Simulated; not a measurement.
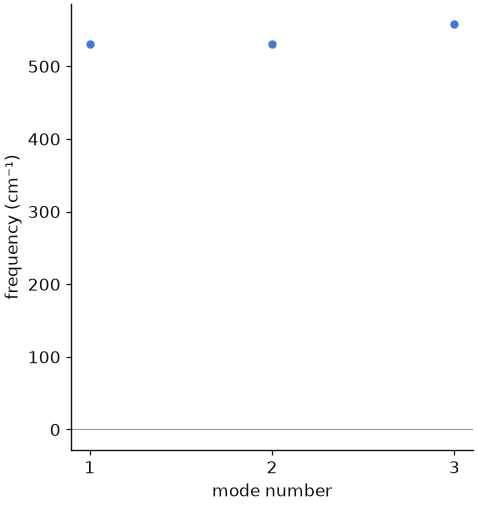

Caption: Zone-centre optical phonon frequencies (the three acoustic modes are left out) for TaN, space group P-6m2 (No. 187).

No frequency is imaginary, so the structure is stable to these displacements (zone-boundary modes weren't tested here). The highest mode lies at 558.1 cm⁻¹. The optical modes lie at 530.6 (×2), 558.1 cm⁻¹.

Computed with an electronic-structure code: harmonic phonon frequencies at the zone centre with atoms at rest in the given cell, without the long-range term of polar modes, the three translations left out, imaginary frequencies are negative; plane waves with PAW datasets, Γ-centred k mesh. Level: PBE, no spin polarisation.

wave cutoff 420 eV; k mesh 18×18×14; occupations Fermi–Dirac; smearing width 0.15 eV; pressure 8 GPa; phonon method linear response.

The given structure:
```cif
data_structure
_symmetry_space_group_name_H-M 'P 1'
_symmetry_Int_Tables_number 1
_cell_length_a 2.9269
_cell_length_b 2.9269
_cell_length_c 2.8782
_cell_angle_alpha 90.000
_cell_angle_beta 90.000
_cell_angle_gamma 120.000
_cell_volume 21.35
loop_
_atom_site_label
_atom_site_type_symbol
_atom_site_fract_x
_atom_site_fract_y
_atom_site_fract_z
_atom_site_occupancy
Ta1 Ta 0.33333 0.66667 0.50000 1
N1 N 0.00000 0.00000 0.00000 1
```

Limits of the calculation: metal sensitive to the k mesh.

Cost: the PBE phonon run behind this took 59 s on one thread of Intel Xeon Platinum 8488C (Sapphire Rapids), with a peak memory of 0.91 GiB. Command: `dft run input.yaml --threads 1 --pin off --max-ram 3072MiB --backend cpu --events-out ev --progress --plain --runs-dir out`. The host was shared, so the time is rough. The program was a development build.
